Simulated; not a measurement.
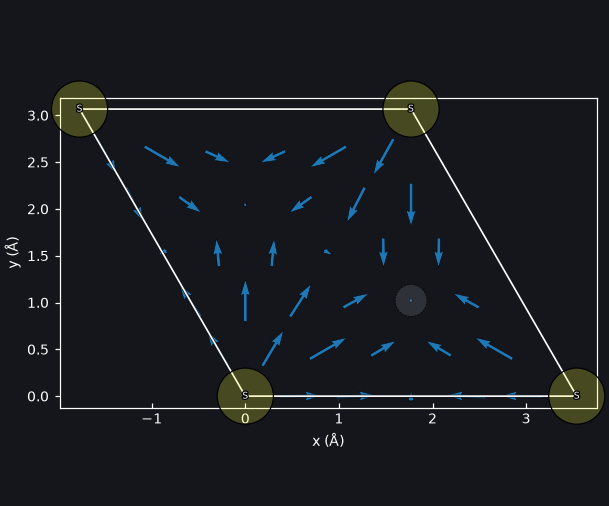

N₂ on a two-dimensional sheet of PtS₂ (1T type) (3 atoms of substrate and one adsorbate in a 1 × 1 cell). N2 is moved over the surface cell at a fixed height above a rigid substrate; the origin of the map has the adsorbate above S3; the height is held at 3.40 Å. Places are given modulo a cell vector. The map is drawn in real space over the plane of the surface. The scan uses a 6 × 6 grid; 10 points were computed and 26 follow by symmetry. With one adsorbate in each 1 × 1 cell, its nearest image is 3.5 Å away, so neighbouring adsorbates interact. At a fixed height the lowest place need not be the adsorption site. Level of theory: DFT PBE+D3(BJ), scalar-relativistic, plane waves, PAW. Settings: cutoff 420 eV, k-mesh 9×9×1, gaussian smearing 0.05 eV, no spin polarisation.

In the figure: arrows along the force (downhill), their lengths compressed, labelled circles for the atoms of the top layer and small ones for the second layer, the outline of one cell of the plane.

Question: The arrows alone are given. Where are the wells?

Answer: The arrows converge at a threefold hollow over a second-layer Pt atom, (4/6, 2/6) of the cell vectors; a threefold hollow over a third-layer S atom, (2/6, 4/6) of the cell vectors (1.8 meV up) (read from the interpolated surface).

The energy map of the same scan:

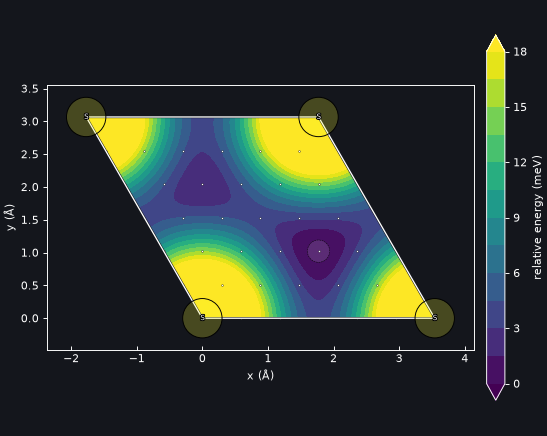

Energies are in meV, from the lowest grid point; between grid points the surface is interpolated.

PAW datasets: the set soft_1.

Run time: the run behind this (5 atoms in its input) took 3.2 min (wall time) on one thread of Arm Neoverse V2. The command was `dft run input.yaml --threads 1 --pin off --max-ram 3072MiB --backend cpu --events-out ev --progress --plain --runs-dir out`. The host was shared, so the time is rough. The program was a development build.
